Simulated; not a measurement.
**Energy of TaN along a shift of atoms along one path**

System: TaN (2 atoms in the cell).
Method: DFT PBEsol, scalar-relativistic, plane waves, PAW, no spin polarisation.

The 7 runs differ only in the geometry, by a shift of atoms along one path in a fixed cell. The shift s is measured from run 4: N2 moves along the Cartesian direction (0.58, 0.58, 0.58), and Ta1 with it in fixed proportion. The structure derives from an entry of the Crystallography Open Database.

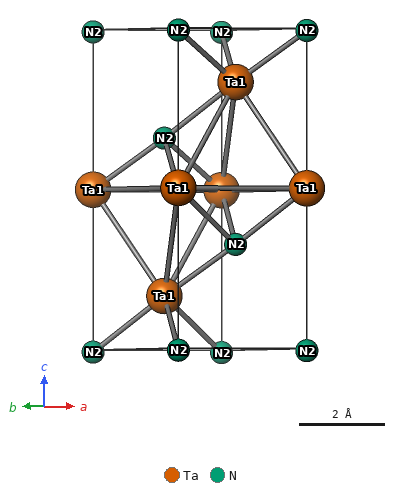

Figure 1. The structure of run 4 (ball-and-stick view of the cell 3 times as large as that of the calculation, set on its symmetry axes, seen at an oblique angle; atoms are numbered from 1 in the order of the input). An atom can appear more than once, as a periodic image.

**Input of run 4**
```yaml
crystal:
  lattice:
    - [0.0, 2.1878447036, 2.1878447036]
    - [2.1878447036, 0.0, 2.1878447036]
    - [2.1878447036, 2.1878447036, 0.0]
  atoms:
    - { symbol: Ta, position: [0.4994893133, 0.4994893133, 0.4994893133] }
    - { symbol: "N", position: [0.0065972492, 0.0065972492, 0.0065972492] }
basis:
  ecutwfc: 420
kpoints:
  mp_grid: { grid: [24, 24, 24] }
hamiltonian:
  xc: pbesol
scf:
  occupations: { method: gaussian, width: 0.15 }
output:
  forces: true
  stress: true
  eigenvalues: true
```

Command:
```bash
dft run input.yaml --threads 2 --pin off --max-ram 5120MiB --backend cpu --events-out ev --progress --plain --runs-dir out
```

Lattice vectors (Å) and fractional positions of run 4:
```
   0.000000    2.187845    2.187845
   2.187845    0.000000    2.187845
   2.187845    2.187845    0.000000
Ta  0.499489  0.499489  0.499489
N   0.006597  0.006597  0.006597
```

Run 6 differs from it as follows:
```diff
-    - { symbol: Ta, position: [0.4994893133, 0.4994893133, 0.4994893133] }
-    - { symbol: "N", position: [0.0065972492, 0.0065972492, 0.0065972492] }
+    - { symbol: Ta, position: [0.49846794, 0.49846794, 0.49846794] }
+    - { symbol: "N", position: [0.0197917476, 0.0197917476, 0.0197917476] }
```

**Results, with one run withheld**

| run | shift s of N2 (Å) | free energy per atom, from the lowest run given (meV) | pressure (GPa) | force along the path (eV/Å) |
| --- | --- | --- | --- | --- |
| 1 | −0.2500 | 102.19 | 7.95 | 2.231 |
| 2 | −0.1500 | 22.65 | 2.03 | 0.994 |
| 3 | −0.0250 | 0.00 | 0.14 | −0.235 |
| 4 | 0.0000 | 4.42 | 0.52 | −0.475 |
| 5 | 0.0250 | 11.92 | 1.15 | −0.726 |
| 6 | 0.1000 | ? | ? | ? |
| 7 | 0.1250 | 76.39 | 6.12 | −1.899 |

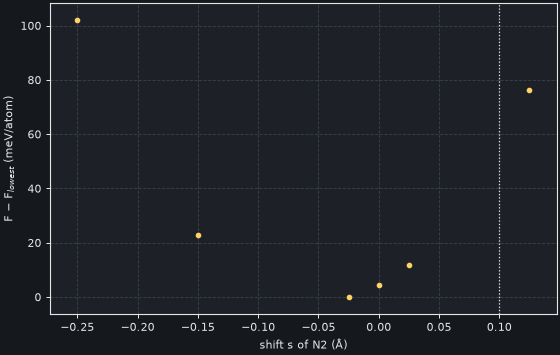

Figure 2. Free energy per atom of the runs given; the dotted line marks run 6.

Fit the runs given and predict run 6.

A cubic polynomial in the coordinate, fitted to the 6 runs given, misses them by at most 0.66 meV per atom. With x = s + 0.0458, it reads F = −2.4001 + 30.187 x + 2581.8 x² − 356.81 x³ (meV per atom). At run 6 it gives 55.78 meV per atom, and the run itself gives 54.66. The slope of the fit gives a force −dF/ds of −1.521 eV/Å along the path (summed over the atoms that move), and the printed forces give −1.580 eV/Å. The fit has its minimum at s = −0.0516 Å.

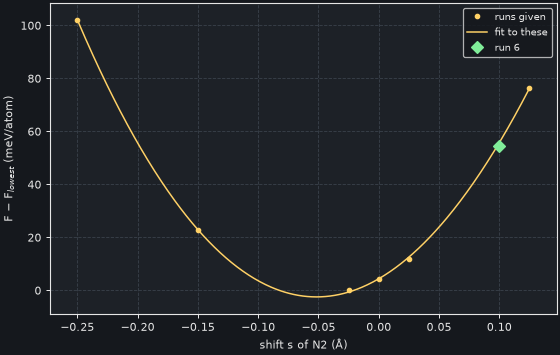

Figure 3. The fit and the withheld run.

**Output, shortened to warnings, some set-up lines, iterations and results (run 6)**
```
Basis set: ecut = 420 eV, 411 PW (Γ), exchange–correlation on 48×48×48 points (8 copies of the dense FFT grid, shifted against one another)
Symmetry: 6 space group operations
k-points: 1313 of 13824 (time reversal used)
Initial density: superposition of atomic densities (neutral atoms: chi_scale 0, normalization atom), corrected by the library's trained network
[...]
SCF iter   1: F=—  HF=-10186.965010 eV  |F-HF|=—  |Δ(HF+E_count)|=         —  Δρ=1.65e-2  dr2=5.69e-2  ethr=1.77e-3  ⟨swp⟩=5.3  Hψ=85088  notcnv=0
SCF iter   2: F=—  HF=-10186.956468 eV  |F-HF|=—  |Δ(HF+E_count)|=   8.54e-3  Δρ=9.53e-3  dr2=2.11e-2  ethr=3.16e-4  ⟨swp⟩=1.0  Hψ=27573  notcnv=0
SCF iter   3: F=—  HF=-10186.951427 eV  |F-HF|=—  |Δ(HF+E_count)|=   5.04e-3  Δρ=8.86e-4  dr2=8.62e-5  ethr=1.17e-4  ⟨swp⟩=2.0  Hψ=21725  notcnv=0
SCF iter   4: F=—  HF=-10186.951383 eV  |F-HF|=—  |Δ(HF+E_count)|=   4.40e-5  Δρ=1.44e-4  dr2=4.73e-6  ethr=4.79e-7  ⟨swp⟩=2.0  Hψ=28840  notcnv=0
SCF iter   5: F=-10186.951381 eV  HF=-10186.951381 eV  |F-HF|=3.33e-8  |Δ(HF+E_count)|=   1.45e-6  Δρ=2.00e-5  dr2=5.11e-8  ethr=2.63e-8  ⟨swp⟩=2.7  Hψ=27387  notcnv=0
SCF iter   6: F=-10186.951381 eV  HF=-10186.951381 eV  |F-HF|=2.22e-10  |Δ(HF+E_count)|=   1.56e-8  Δρ=5.67e-6  dr2=2.27e-9  ethr=2.84e-10  ⟨swp⟩=2.8  Hψ=65455  notcnv=0
SCF 1 converged in 6 iterations: F = -10186.951381 eV  dr2 = 2.27e-9
SCF converged after 6 iterations
Free energy (F): -10186.951381 eV
Harris-Foulkes:  -10186.951381 eV  (|F-HF|=2.22e-10)
Internal energy: -10186.942521 eV  (E = F + TS)
E sigma→0 (E₀):  -10186.946951 eV
Entropy (-TS):   -0.008860 eV (-4.430 meV/atom)
Fermi energy:    21.801235 eV
--- Per-component energies (eV) ---
  E_band       = -40.830774
  E_kinetic    = 502.332133
  E_local      = -579.997885  (includes V_loc(G=0)·N_el)
  E_nonlocal   = 63.312346
  E_hartree    = 195.728960
  E_xc         = -278.565692
  E_vxc        = -282.556357  (∫ρ·V_xc dr)
  E_paw        = -8395.776768  (= ΣΔE_a)
  E_vpaw       = -135.378420  (= ΣTr[D̂ρ^β])
  E_aug_tail   = 0.000244  (compensation charges beyond the density's cutoff)
  E_ewald      = -1694.217605
  E_core_change = 0.241745  (= ΣΔE_core)
  E_smearing   = -0.008860  (= −TS)
  E_closure    = 0.000000  (closes the sum)
  Σ components = -10186.951381   (vs F -10186.951381, Δ=0.00e0)
--- Forces (eV/Å), atoms counted from 1 ---
  atom   1  Ta     0.84649080     0.84649080     0.84649080
  atom   2  N     -0.84649750    -0.84649750    -0.84649750
  max |Σ_I F_I| component: 6.69e-6 eV/Å
--- Stress (GPa, compression-positive) ---
        4.517617      -1.329669      -1.329669
       -1.329669       4.517617      -1.329669
       -1.329669      -1.329669       4.517617
  P = ⅓ Tr σ = 4.5176 GPa (45.176 kbar)
```

Notes: Spin–orbit coupling is left out, which matters for Ta.

Cost: 7 timed runs behind this (PBEsol single point; inputs of 2 atoms) needed 17 to 27 s of wall time each (median 26 s), on 2 threads of Arm Neoverse V1. The hosts were shared with other jobs. The program was a development build.
